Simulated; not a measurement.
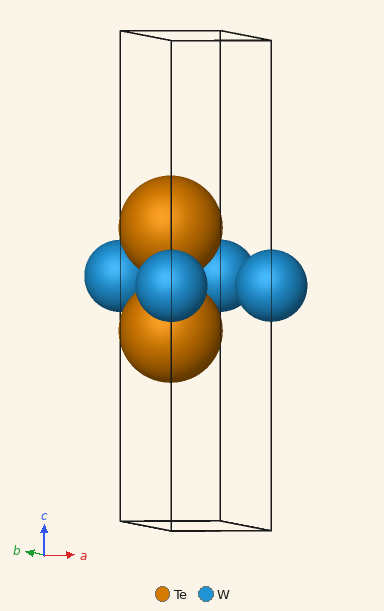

Crystal structure, space-filling style, seen from the side at a slight tilt. The parallelepiped is the simulation cell.

Te$_{2}$W, a = 3.51 Å, b = 3.51 Å, c = 17.35 Å, α = 90.00°, β = 90.00°, γ = 120.00°.

Computational set-up: DFT PBE+D3(BJ), scalar-relativistic, plane waves, PAW, an energy cutoff of 420 eV, a 12×12×2 grid in reciprocal space, Gaussian smearing of 0.02 eV, no spin polarisation.

> What is the band gap, if any?

A semiconductor at this level, with a gap of 1.20 eV on the k-mesh (the true edges may lie between mesh points, so the gap can be somewhat smaller).

It goes back to a structure listed in the Materials Project. A relaxation with DFT PBE+D3(BJ), scalar-relativistic, plane waves, PAW gave the geometry drawn.

Timing: a run of the PBE+D3(BJ) cell relaxation behind this (3 atoms in its input) took 69 s on one thread of Intel Xeon Platinum 8375C (Ice Lake). The host was shared with other jobs. The program was a development build.
